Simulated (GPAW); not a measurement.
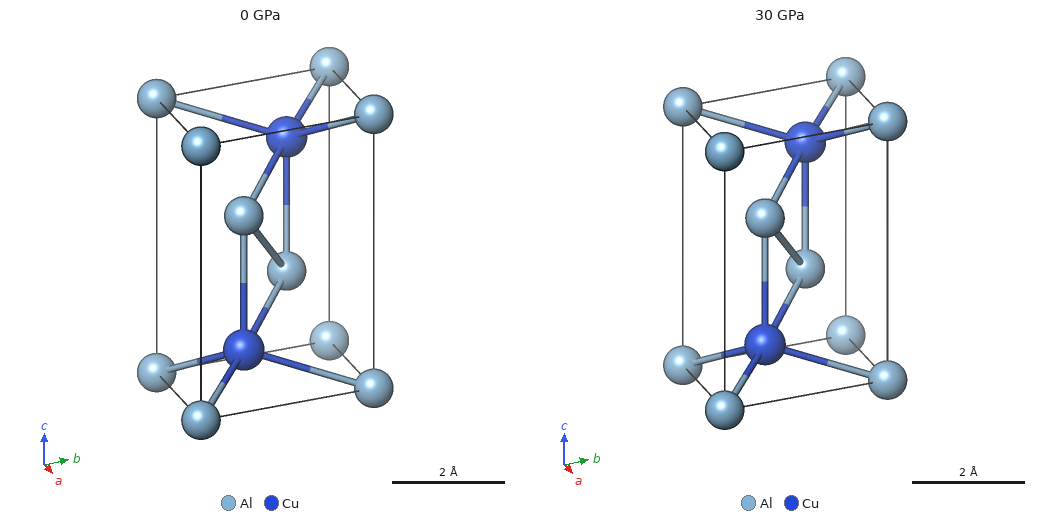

Al₃Cu₂, space group P-3m1 (No. 164), relaxed (cell and atoms) under a series of hydrostatic pressures; the conventional cell is drawn at the lowest and the highest, to one scale (sticks follow a distance rule). The start was a structure listed in the Materials Project. It needn't be the stable form of this composition.

Alike in all runs: GPAW 26.7.0; functional PBEsol; potentials PAW data sets generated in the run's folder for this functional; cutoff 600 eV; k mesh 5 × 5 × 4 on the run's cell of 5 atoms; occupations fermi-dirac, width 0.05 eV; no spin polarisation; no spin-orbit coupling.

| pressure (GPa) | volume (Å³/atom) | a (Å) | c (Å) |
| --- | --- | --- | --- |
| 0.0 | 14.572 | 4.099 | 5.007 |
| 2.0 | 14.328 | 4.075 | 4.980 |
| 5.0 | ? | ? | ? |
| 10.0 | 13.526 | 3.997 | 4.888 |
| 20.2 | 12.768 | 3.921 | 4.795 |
| 29.8 | 12.209 | 3.863 | 4.724 |

> What equation of state do the given rows imply, and what volume does it predict for the missing row?

The fit gives V0 = 14.58 Å³/atom, B0 = 114 GPa and B0′ = 4.4, which puts the volume at 5.0 GPa at 14.01 Å³/atom. The run gave volume 14.004 Å³/atom; a 4.044 Å; c 4.943 Å.

> Which axis yields most up to 30 GPa?

The axes shrink nearly alike: a −5.8 %, c −5.7 %, against −16.2 % in volume.

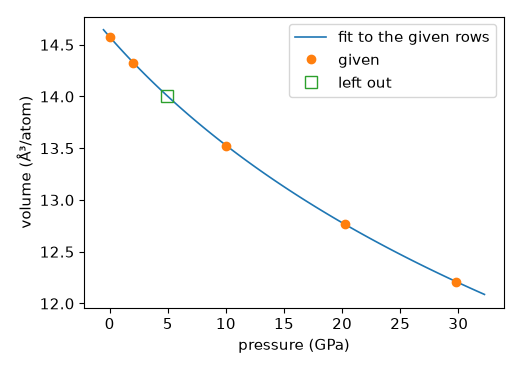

Volume against pressure, with the fit. The structure was kept in its own symmetry, so a change to another phase within this range wouldn't be seen.

Caveat: the grids may change between steps.

Cost: 6 timed runs behind this (PBEsol cell relaxation; inputs of 5 atoms) took 68 s to 2.4 min of wall time each (median 1.7 min), on one thread of Intel Xeon Platinum 8488C (Sapphire Rapids). The hosts were shared, so the times are rough.
